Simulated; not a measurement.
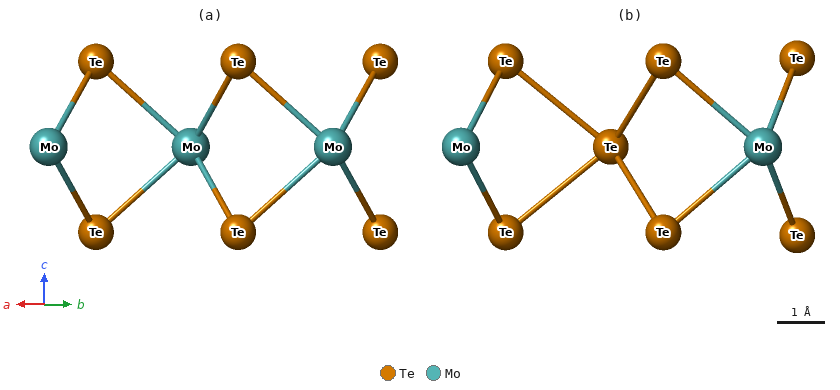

Left: perfect Te2Mo. Right: the same region with one point defect, after relaxing the atoms in a supercell of 42 sites. A ball-and-stick model of the atoms within 4.6 Å of one point, in a slice 5.0 Å thick across the line of sight, seen along [110].

Theory: DFT PBE+D3(BJ), scalar-relativistic, plane waves, PAW. Settings: plane-wave cutoff 420 eV; k-point mesh 2 × 2 × 2; occupations gaussian; smearing width 0.01 eV; no spin polarisation. The cell is small and the k-mesh coarse, so the numbers are rough. The axes drawn are those of the host's conventional cell.

Question: What kind of defect was made?

Answer: A molybdenum atom is replaced by tellurium.

The charge state of the cell is 0.

Question: How does the lattice respond?

Answer: In the host the Mo atom has 6 Te at 2.72 Å; the Te atom ends with 6 Te at 2.89 Å. Of the host's atoms, a molybdenum atom moves furthest from its site, by 0.23 Å. Relaxing the atoms from the host's sites lowers the energy by 1.61 eV. At a tolerance of 0.02 Å the relaxed supercell has space group P-6.

Wall-clock times with 42 atoms in the input, where recorded: PBE+D3(BJ) single point, 14 s on 4 threads of Intel Xeon 6975P-C (Granite Rapids); PBE+D3(BJ) relaxation, 2.1 min on 4 threads of AMD EPYC 9R45 (Zen 5). The times give a sense of scale, and aren't a controlled comparison. The machines were shared, so the times are rough. The program was a development build.
